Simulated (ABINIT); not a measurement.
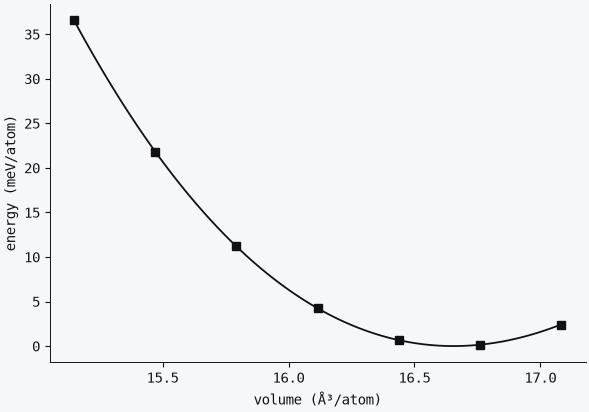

The plot gives the computed energy against volume.

Calculation (ABINIT 10.8.3): plane-wave DFT, no spin polarisation; energies at scaled volumes of the given cell, shape and fractions fixed, counted from the fit's minimum, third-order Birch-Murnaghan fit. Level: PBEsol.

Question: For which of these solids was it computed?
A. HgTe, F-43m (No. 216)
B. TiO, P6_3/mmc (No. 194)
C. Al, Im-3m (No. 229)

Answer: C, Al: energy from 0.15 meV/atom to 36.55 meV/atom, V0 16.66 Å³/atom, B0 73.7 GPa. The others give: HgTe, energy from 0.00 meV/atom to 51.90 meV/atom, V0 34.55 Å³/atom, B0 42.2 GPa; TiO, energy from 0.15 meV/atom to 73.19 meV/atom, V0 9.368 Å³/atom, B0 254 GPa.

For Al, limits of the calculation: pressures at fixed basis lie under the slope of the energies.

For HgTe, limits of the calculation: pressures at fixed basis lie under the slope of the energies; spin-orbit coupling left out, heavy elements.

For TiO, limits of the calculation: pressures at fixed basis lie under the slope of the energies; shape and atomic fractions are frozen while scaling, which makes layered, chain and framework solids too stiff.

Timing: 3 timed runs behind this (PBEsol equation of state) needed 19 s to 11 min of wall time each, on 1 to 4 threads or MPI ranks of Arm Neoverse V1 or Arm Neoverse V2. Launch command of the longest: `abinit run.abi > log 2>&1`. The hosts were shared with other jobs, which can slow a run.
